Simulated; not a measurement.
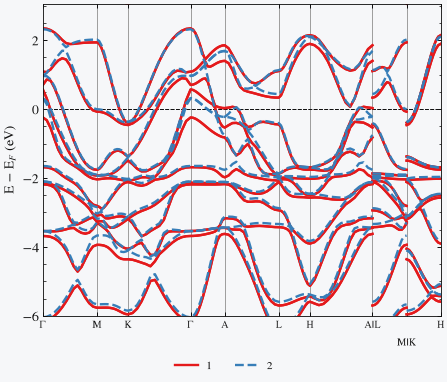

Band structures of CdI2-type NiTe2, space group P-3m1, 3 atoms in the cell (a = 3.861 Å, c = 5.297 Å (hexagonal axes)), by two methods on the same cell. Each is counted from its own Fermi level.

Q: Which curve is which? The methods: PBE, PBE+SOC.

A: 1 is PBE+SOC; 2 is PBE. PBE+SOC gives a metal and PBE gives a metal. Spin-orbit coupling splits levels that are degenerate without it.

Settings. PBE+SOC: built-in PAW, non-collinear spin, ferromagnetic start that ends with little or no moment, spin-orbit coupling, 6×6×4 k mesh, 420 eV cutoff, Fermi-Dirac smearing of 0.05 eV. PBE: built-in PAW, collinear spin, ferromagnetic start that ends with little or no moment, no spin-orbit coupling, 8×8×5 k mesh, 420 eV cutoff, Fermi-Dirac smearing of 0.05 eV.

Run times: of two timed runs behind this (inputs of 3 atoms), the shorter took 7.4 s of wall time and the longer 27 s, on 2 threads of AMD EPYC 9R45 (Zen 5) or Intel Xeon 6975P-C (Granite Rapids). The hosts were shared, and the program was a development build.
